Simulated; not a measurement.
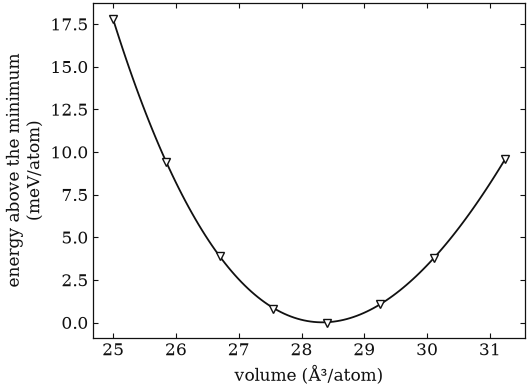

Plotted: energy above the minimum against volume for CsH, space group Fm-3m (No. 225).

Cell as given: a = 4.315 Å, b = 4.315 Å, c = 4.315 Å, α = 60.00°, β = 60.00°, γ = 60.00°; 2 atoms.

Calculation: third-order Birch-Murnaghan fit to density functional energies at scaled volumes of the given relaxed cell, shape and atoms relaxed at each volume (as far as symmetry leaves them free); energies count from the fitted minimum; plane waves with PAW datasets, Γ-centred k mesh. Level: LDA, no spin polarisation.

- wave cutoff: 420 eV
- k mesh: 8×8×8
- occupations: Gaussian
- smearing width: 0.02 eV

Give the fitted equation-of-state parameters.

A third-order Birch–Murnaghan fit gives V0 = 28.33 Å³/atom, B0 = 12 GPa and B′ = 3.7.

Timing: 8 of the runs behind this (inputs of 2 atoms) took 1.1 to 2.5 s of wall time each (median 1.7 s), on one thread of Arm Neoverse N1 or Arm Neoverse V1. The hosts were shared, and the program was a development build.
